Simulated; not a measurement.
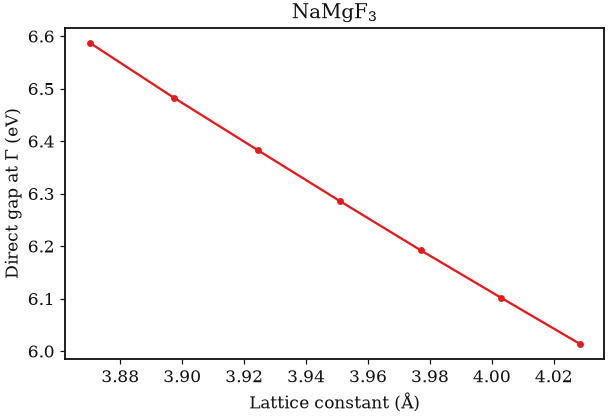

Direct gap at Γ.

System: cubic perovskite-type NaMgF3, space group Pm-3m (No. 221), 5 atoms in the cell. The cell is scaled uniformly. Method: PBEsol, built-in PAW, no spin polarisation, no spin-orbit coupling, 7×7×7 k mesh, 420 eV cutoff, Fermi-Dirac smearing of 0.05 eV.

### How does this gap move from a = 3.870 Å to a = 4.028 Å?

Γ falls by 0.58 eV.

### What is the deformation potential dE/d ln V?

A straight line against ln V has a slope of −4.8 eV at Γ.

The values:
| cell | Γ (eV) |
| --- | --- |
| a = 3.870 Å | 6.59 |
| a = 3.897 Å | 6.48 |
| a = 3.924 Å | 6.38 |
| a = 3.951 Å | 6.29 |
| a = 3.977 Å | 6.19 |
| a = 4.003 Å | 6.10 |
| a = 4.028 Å | 6.01 |

The smallest gap over all k points computed is 6.16, 6.06, 5.97, 5.88, 5.79, 5.70 and 5.62 eV in turn; it lies up to 0.42 eV under the lowest value plotted. The PAW data sets were made with another functional. LDA, GGA and most meta-GGA functionals understate gaps. NaMgF3 is cubic only at high temperature; at room temperature it is distorted. A mesh with an odd division misses points of the zone boundary, where a smaller gap can lie.

Cost: 7 timed runs behind this (PBEsol single point; inputs of 5 atoms) took 1.1 to 1.6 s of wall time each (median 1.5 s), on one thread of Intel Xeon at 2.3 GHz. Launch command: `dft run input.yaml --threads 1 --pin off --max-ram 3584MiB --backend cpu --events-out ev --progress --plain --runs-dir out`. The hosts were shared with other jobs. The program was a development build.
